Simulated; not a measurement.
**CrW₇S₁₆ (charge +1): single-point calculation (part 2 of 2)**

CrW₇S₁₆ (defect cell, 24 atoms in the cell, total charge +1); DFT, PBE, dispersion d3bj, plane waves, PAW, Ueff = 40 eV on Cr d, spin-polarised; cutoff 420 eV, 3×3×2 k-mesh, Gaussian smearing of 0.01 eV, collinear spins. The structure derives from a Materials Project entry. Some settings of this run were made unusual or wrong on purpose.

Geometry of the input (Å; fractional positions):
```
-6.3082  0.0000  0.0000
3.1541  -5.4631  0.0000
0.0000  0.0000  12.1452
Cr 0.3335  0.1650  0.7499
W  0.3331  0.6648  0.7499
W  0.8337  0.1653  0.7499
W  0.8337  0.6648  0.7499
W  0.1669  0.3314  0.2498
W  0.1669  0.8315  0.2498
W  0.6668  0.3314  0.2498
W  0.6668  0.8315  0.2498
S  0.3335  0.1648  0.1201
S  0.3334  0.6647  0.1200
S  0.8336  0.1649  0.1200
S  0.8336  0.6647  0.1200
S  0.1721  0.3264  0.6242
S  0.1721  0.8421  0.6241
S  0.6563  0.3263  0.6241
S  0.6668  0.8316  0.6204
S  0.3335  0.1648  0.3794
S  0.3334  0.6647  0.3795
S  0.8336  0.1649  0.3795
S  0.8336  0.6647  0.3795
S  0.1721  0.3264  0.8756
S  0.1721  0.8422  0.8756
S  0.6563  0.3264  0.8756
S  0.6669  0.8316  0.8793
```

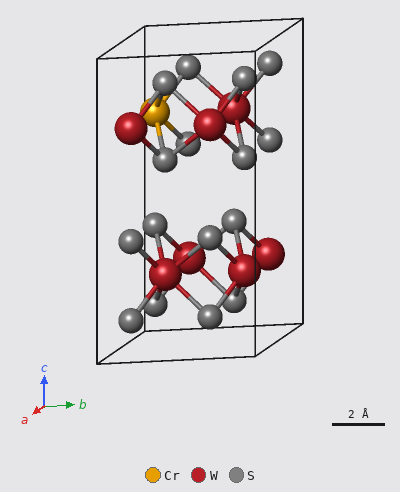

**Figure 1.** The structure as given in the input (ball-and-stick view of the cell of the calculation, seen slightly off an axis). An atom can appear more than once, as a periodic image.

Output, continued
```
--- Per-component energies (eV) ---
  E_band       = -1579.712947
  E_kinetic    = 5225.056516
  E_local      = -14622.553817  (includes V_loc(G=0)·N_el)
  E_nonlocal   = 556.475215
  E_hartree    = 5908.159246
  E_xc         = -3561.051982
  E_vxc        = -3247.990556  (∫ρ·V_xc dr)
  E_hubbard    = 3.164840  (on-site DFT+U / exact-exchange correction)
  E_vhub       = -93.721353  (the Hubbard potential's part of the band-sum identity)
  E_paw        = -70749.719210  (= ΣΔE_a)
  E_vpaw       = -1213.306104  (= ΣTr[D̂ρ^β])
  E_aug_tail   = -0.000036  (compensation charges beyond the density's cutoff)
  E_ewald      = -13279.892967
  E_disp       = -10.140786  (pairwise vdW)
  E_smearing   = -0.002680  (= −TS)
  E_closure    = -0.000000  (closes the sum)
  E_deformation_potential = 17.763244  (in the stress; not in F)
  Σ components = -90530.505660   (vs F -90530.505660, Δ=0.00e0)
--- Forces (eV/Å), atoms counted from 1 ---
  atom   1  Cr     0.00021115     0.00077410     0.00209552
  atom   2  W      0.29547873     0.16709052    -0.00127439
  atom   3  W      0.00392998    -0.33882516    -0.00184048
  atom   4  W     -0.29351307     0.17023568    -0.00058210
  atom   5  W     -0.00068969     0.00135897     0.00008262
  atom   6  W     -0.00024456    -0.00138848    -0.00019858
  atom   7  W      0.00068774     0.00209384    -0.00039452
  atom   8  W     -0.00005465     0.00022600    -0.00067034
  atom   9  S     -0.00014533    -0.00046717     0.06308359
  atom  10  S      0.00633765     0.00225899     0.02716944
  atom  11  S      0.00079615    -0.00691222     0.02634863
  atom  12  S     -0.00536105     0.00290792     0.02648320
  atom  13  S      2.68668751    -1.55153093    -2.21949940
  atom  14  S     -0.00049330     3.10102131    -2.21542046
  atom  15  S     -2.68717741    -1.55147556    -2.21728830
  atom  16  S     -0.00168430     0.00032775     0.00895544
  atom  17  S     -0.00121310    -0.00014150    -0.06301918
  atom  18  S      0.00572896     0.00284039    -0.02536149
  atom  19  S      0.00056891    -0.00720598    -0.02468870
  atom  20  S     -0.00572777     0.00350741    -0.02485445
  atom  21  S      2.68290892    -1.54952913     2.21378910
  atom  22  S     -0.00091063     3.10322149     2.21701463
  atom  23  S     -2.68648172    -1.55102989     2.21693714
  atom  24  S      0.00037069     0.00063888    -0.00686638
  max |Σ_I F_I| component: 9.80e-6 eV/Å
--- Band table (eV; the first three rows and the last of 18) ---
  k-point 0 ↑: bands = ["-63.2494", "-63.2454", "-63.2451", "-62.9231", "-62.9044", "-62.9039", "-62.9039", "-57.7382", "-29.3525", "-29.3524", "-29.3416", "-27.7047", "-27.5821", "-27.5820", "-27.4609", "-27.4211", "-27.4109", "-27.4106", "-27.3897", "-27.3876", "-27.3875", "-27.3714", "-27.3714", "-27.2193", "-27.1516", "-27.1513", "-27.1513", "-27.1113", "-27.1113", "-27.1108", "-27.0253", "-27.0253", "-7.9223", "-7.9220", "-7.8349", "-7.8336", "-7.5607", "-3.9009", "-3.7193", "-2.3582", "-2.0300", "-1.7835", "-1.6089", "-1.5990", "-1.5988", "-1.4951", "-1.3804", "-1.3804", "-1.3608", "-0.8688", "-0.8684", "0.3962", "0.3966", "4.3255", "4.4366", "4.4367", "4.4609", "4.6882", "4.6884", "4.9198", "5.2006", "5.6389", "5.7388", "5.7389", "5.8340", "5.8870", "5.8871", "6.5143", "6.5167", "6.5171", "7.0877", "7.0879", "7.3151", "7.4907", "7.6436", "7.6437", "7.6530", "8.1742", "8.2376", "8.2377", "8.3455", "8.3458", "8.7615", "8.8257", "8.8261", "8.8922", "8.9691", "8.9693", "9.0540", "9.0544", "9.4853", "9.4856", "9.6729", "9.6734", "9.7031", "9.7881", "9.8698", "9.8700", "9.9493", "10.0807", "10.0976", "10.0977", "10.5706", "11.0383", "11.0391", "11.3314", "12.0975", "12.0978", "12.6779", "13.7507", "13.9880", "13.9882", "14.0103", "14.0104", "14.0147", "14.0533", "14.0534", "14.1319", "14.1321", "14.2472", "14.2474", "14.2907", "14.2910", "14.4423", "14.4722", "14.4722", "14.7630", "15.0681", "15.0684"]
  k-point 1 ↑: bands = ["-63.2508", "-63.2309", "-63.2232", "-62.9184", "-62.9088", "-62.9042", "-62.9039", "-57.7382", "-29.3515", "-29.3497", "-29.3416", "-27.6694", "-27.5808", "-27.5581", "-27.4728", "-27.4584", "-27.4499", "-27.4225", "-27.4128", "-27.3833", "-27.3438", "-27.3422", "-27.2996", "-27.2024", "-27.1685", "-27.1583", "-27.1582", "-27.1516", "-27.1514", "-27.1182", "-27.0899", "-27.0469", "-8.0835", "-7.9574", "-7.9281", "-7.8443", "-7.5540", "-3.4406", "-3.2709", "-2.3108", "-2.1491", "-2.1269", "-1.8939", "-1.6695", "-1.6258", "-1.6076", "-1.5322", "-1.3654", "-1.3544", "-1.1335", "-1.0129", "0.2601", "0.4197", "4.7862", "4.9764", "5.0053", "5.1209", "5.2347", "5.3058", "5.5061", "5.6993", "5.7200", "5.7976", "5.8187", "5.9775", "6.2735", "6.3735", "6.5876", "6.6255", "6.7922", "6.9660", "7.0164", "7.1728", "7.2285", "7.3742", "7.5054", "7.6408", "7.7363", "7.9161", "7.9909", "8.0444", "8.1565", "8.1959", "8.3122", "8.3938", "8.5173", "8.6095", "8.6737", "8.8471", "8.8817", "8.9103", "8.9365", "9.0876", "9.2074", "9.2450", "9.4310", "9.5106", "9.8166", "9.8563", "9.9793", "10.2842", "10.4426", "10.4530", "10.6991", "11.0460", "11.4525", "11.6250", "11.9909", "12.1806", "13.3927", "13.4043", "13.4697", "13.6322", "13.6795", "13.6984", "13.7257", "13.7998", "13.8558", "13.9409", "14.0306", "14.1381", "14.1401", "14.2954", "14.4444", "14.5562", "14.5709", "14.7053", "14.8292", "14.8641"]
  k-point 2 ↑: bands = ["-63.2508", "-63.2309", "-63.2232", "-62.9184", "-62.9088", "-62.9042", "-62.9039", "-57.7382", "-29.3515", "-29.3497", "-29.3416", "-27.6694", "-27.5808", "-27.5581", "-27.4728", "-27.4584", "-27.4499", "-27.4225", "-27.4128", "-27.3833", "-27.3438", "-27.3422", "-27.2996", "-27.2024", "-27.1685", "-27.1583", "-27.1582", "-27.1516", "-27.1514", "-27.1182", "-27.0899", "-27.0469", "-8.0835", "-7.9574", "-7.9281", "-7.8443", "-7.5540", "-3.4407", "-3.2709", "-2.3108", "-2.1492", "-2.1269", "-1.8938", "-1.6695", "-1.6258", "-1.6075", "-1.5322", "-1.3654", "-1.3544", "-1.1335", "-1.0129", "0.2601", "0.4197", "4.7862", "4.9764", "5.0053", "5.1210", "5.2347", "5.3058", "5.5061", "5.6992", "5.7200", "5.7977", "5.8187", "5.9776", "6.2732", "6.3735", "6.5877", "6.6255", "6.7923", "6.9661", "7.0165", "7.1728", "7.2285", "7.3741", "7.5053", "7.6407", "7.7363", "7.9161", "7.9909", "8.0444", "8.1565", "8.1960", "8.3122", "8.3937", "8.5171", "8.6095", "8.6737", "8.8471", "8.8817", "8.9106", "8.9364", "9.0876", "9.2074", "9.2446", "9.4309", "9.5106", "9.8167", "9.8563", "9.9794", "10.2841", "10.4426", "10.4530", "10.6990", "11.0460", "11.4525", "11.6250", "11.9909", "12.1806", "13.3927", "13.4043", "13.4696", "13.6322", "13.6794", "13.6984", "13.7257", "13.7998", "13.8558", "13.9409", "14.0307", "14.1381", "14.1400", "14.2954", "14.4444", "14.5563", "14.5707", "14.7053", "14.8292", "14.8641"]
  k-point 8 ↓: bands = ["-63.3312", "-63.3191", "-63.3098", "-62.9387", "-62.9289", "-62.9239", "-62.9220", "-53.3611", "-27.7703", "-27.7387", "-27.7155", "-27.6474", "-27.5941", "-27.5676", "-27.5560", "-27.5472", "-27.4824", "-27.3746", "-27.3738", "-27.3307", "-27.2206", "-27.1903", "-27.1882", "-27.1867", "-27.1707", "-27.1663", "-27.1491", "-27.1208", "-27.0778", "-25.0345", "-25.0321", "-25.0302", "-3.5663", "-3.3274", "-2.4759", "-2.2910", "-2.2491", "-1.9321", "-1.8179", "-1.7970", "-1.7432", "-1.6238", "-1.6145", "-1.5809", "-1.3666", "-1.3634", "-1.1309", "-1.0017", "4.6919", "4.9004", "4.9297", "5.0495", "5.0874", "5.1541", "5.3663", "5.5545", "5.5899", "5.7181", "5.7242", "5.8188", "6.1695", "6.2397", "6.5012", "6.5216", "6.6635", "6.8595", "6.8806", "6.9859", "7.1968", "7.2990", "7.4075", "7.5133", "7.6515", "7.6603", "7.7823", "7.9737", "8.0312", "8.1104", "8.1650", "8.3093", "8.3332", "8.4084", "8.6346", "8.6602", "8.7948", "8.8274", "8.8593", "9.0409", "9.1121", "9.1269", "9.3430", "9.4789", "9.5885", "9.7138", "9.8665", "9.9517", "10.1236", "10.4052", "10.4152", "10.6154", "10.7104", "10.9393", "10.9846", "11.6348", "13.2102", "13.2524", "13.3515", "13.4532", "13.6067", "13.6338", "13.6476", "13.7135", "13.7947", "13.8395", "13.9318", "13.9740", "14.0706", "14.2290", "14.3741", "14.4928", "14.5027", "14.6705", "14.7537", "14.7827", "15.0207", "15.0524", "15.4292", "15.5046", "15.6320"]
Occupation matrices written to [file]
```

What the run reported

- outcome: converged
- electrons treated: 207
- free energy: −90530.5057 eV
- Fermi energy: 11.043 eV
- gap on the k-point mesh: none (metallic)
- net moment of the cell: 1.67 μB
- integrated absolute moment: 7.70 μB
- largest force (length of the vector): 3.815 eV/Å
- hardware: 4 threads of AMD EPYC (Zen 3), 64 GiB of memory available, shared host
- wall time: 1.9 min (CPU time 7.1 min)
- peak memory: 1.9 GiB

This input holds a deliberate fault: an enormous or negative U (`hamiltonian.hubbard`). Such a U lies far outside the physical range. The run converged all the same; its numbers are those of the faulty input and shouldn't be used. The cell is charged and computed with a neutralising background, so its energy and pressure depend on the cell and aren't those of a real crystal.
